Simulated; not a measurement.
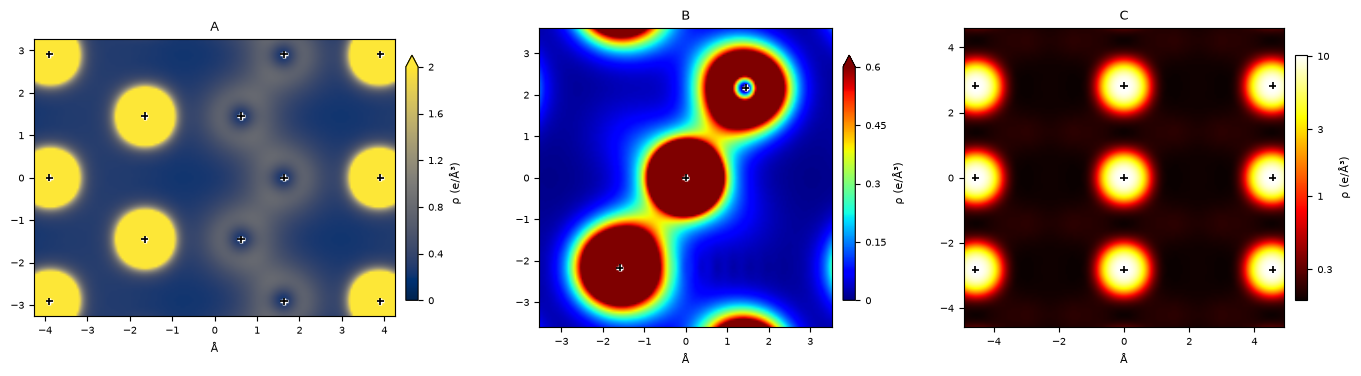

The valence pseudo-density of 3 systems, each on a plane through atoms (crosses mark nuclei in the plane).

These are results of Kohn-Sham DFT of a periodic cell, r2SCAN, built-in PAW, not measurements.

System 1: Ti, the (100) plane of the conventional cell. Space group P6/mmm; a structure from a database of computed crystals, not necessarily the ambient phase.

```xyz
3
Lattice="4.5674 0.0000 0.0000 -2.2837 3.9555 0.0000 0.0000 0.0000 2.8262" Properties=species:S:1:pos:R:3 pbc="T T T"
Ti    2.2837    1.3185    1.4131
Ti    0.0000    2.6370    1.4131
Ti    0.0000    0.0000    0.0000
```

System 2: SnSeS, the (110) plane of the conventional cell. Space group P3m1; a structure from a database of computed crystals, not necessarily the ambient phase.

```cif
data_structure
_symmetry_space_group_name_H-M 'P 1'
_symmetry_Int_Tables_number 1
_cell_length_a 3.7602
_cell_length_b 3.7602
_cell_length_c 6.3640
_cell_angle_alpha 90.000
_cell_angle_beta 90.000
_cell_angle_gamma 120.000
_cell_volume 77.93
loop_
_atom_site_label
_atom_site_type_symbol
_atom_site_fract_x
_atom_site_fract_y
_atom_site_fract_z
_atom_site_occupancy
Sn1 Sn 0.33333 0.66667 0.00765 1
Se1 Se 0.00000 0.00000 0.75771 1
S1 S 0.66667 0.33333 0.23464 1
```

System 3: CrB, the (100) plane of the conventional cell. Space group Cmcm; computed pressure about −6 GPa in this cell; the program warned that a starting moment wasn't kept; spin-polarised, but the moments vanished.

```
Cr B
1.0
     2.94907    0.00000    0.00000
     0.00000    7.80526    0.00000
     0.00000    0.00000    2.91232
Cr B
4 4
Direct
  0.00000 0.85550 0.75000
  0.50000 0.35550 0.75000
  0.00000 0.14450 0.25000
  0.50000 0.64450 0.25000
  0.00000 0.56500 0.75000
  0.50000 0.06500 0.75000
  0.00000 0.43500 0.25000
  0.50000 0.93500 0.25000
```

> Match each panel to its system.

Panel A is system 3, CrB: the plane holds Cr and B. B–B (1.77 Å): the density is about 0.76 e/Å³ at the midpoint. Panel B is system 2, SnSeS: the plane holds Sn, Se and S. Sn–S (2.61 Å): ρ is about 0.43 e/Å³ halfway. Panel C is system 1, Ti: the plane holds Ti. Ti–Ti (2.83 Å): the density is about 0.18 e/Å³ at the midpoint.

Wall time of the runs: r2SCAN band structure (3 atoms), 8.4 s on one thread of Intel Xeon at 2.3 GHz; r2SCAN single point (2 runs, 3 to 4 atoms), 11 to 64 s each on 2 threads of AMD EPYC 7R43 (Zen 3). Launch command of the longest: `dft run input.yaml --threads 2 --pin off --max-ram 5632MiB --backend cpu --events-out ev --progress --plain --runs-dir out`. The times give a sense of scale, and aren't a controlled comparison. The hosts were shared, and the program was a development build.
